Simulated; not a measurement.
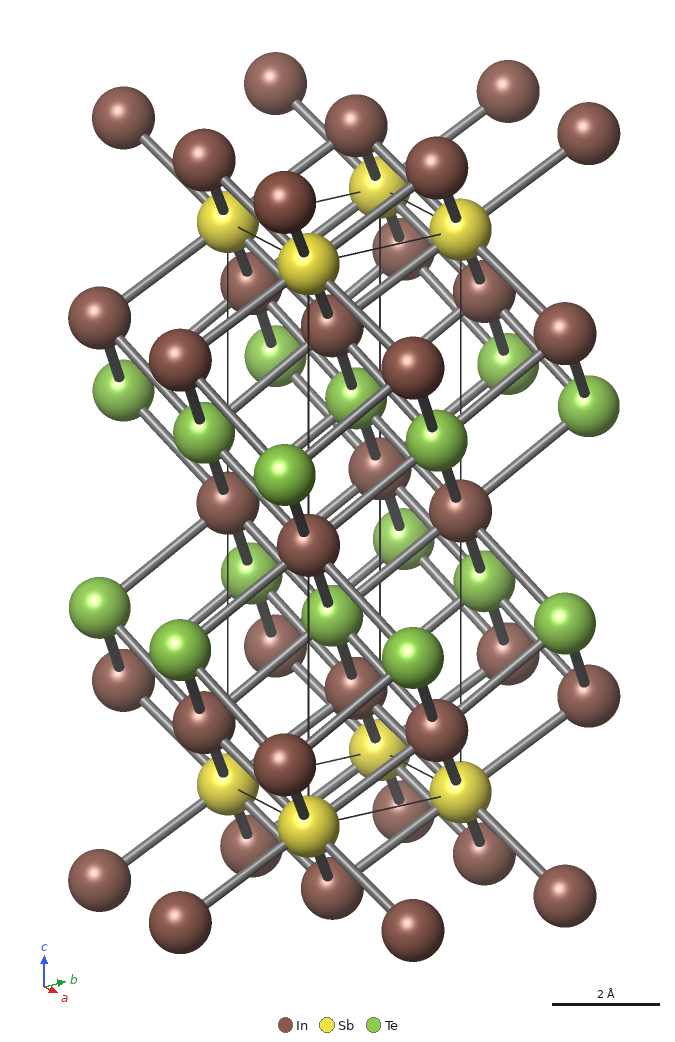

This ball-and-stick model is shown slightly off an axis. Atoms at the boundary of the simulation cell (the box) are drawn once for each face, edge or corner they touch. Periodic images bonded to atoms of the box are shown as well.

```yaml
crystal:
  lattice:
    - [4.42034, 0.00000, 0.00000]
    - [-2.21017, 3.82813, 0.00000]
    - [0.00000, 0.00000, 10.71825]
  atoms:
    - { symbol: In, position: [0.00000, 0.00000, 0.50000] }
    - { symbol: In, position: [0.33333, 0.66667, 0.15510] }
    - { symbol: In, position: [0.66667, 0.33333, 0.84490] }
    - { symbol: Sb, position: [0.00000, 0.00000, 0.00000] }
    - { symbol: Te, position: [0.33333, 0.66667, 0.67047] }
    - { symbol: Te, position: [0.66667, 0.33333, 0.32953] }
```

Calculation details: unnamed code, DFT PBE, scalar-relativistic, plane waves, PAW; plane waves up to 420 eV, the zone sampled with 9×9×4 points, Gaussian smearing of 0.1 eV, no spin polarisation.

Question: State the Bader charges by element.

Answer: In +0.53 to +0.61 e; Sb -0.46 e; Te -0.60 e.

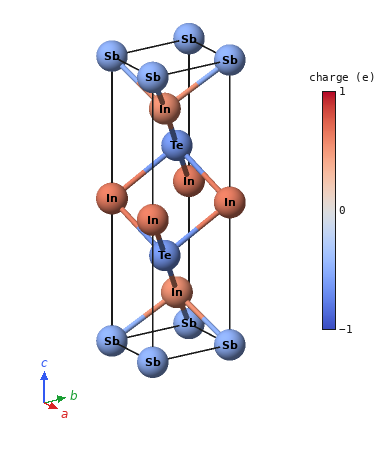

The atoms coloured by those charges.

It goes back to a structure listed in the Materials Project. Earlier steps of the study may have refined or changed the cell and positions. It was run through an electronic-structure code as a DFT input.

Cost: the PBE single point behind this (6 atoms in its input) took 2.3 min (wall time) on one thread of Arm Neoverse V2. Launch command: `dft run input.yaml --threads 1 --pin off --max-ram 2560MiB --backend cpu --events-out ev --progress --plain --runs-dir out`. The host was shared, and the program was a development build.
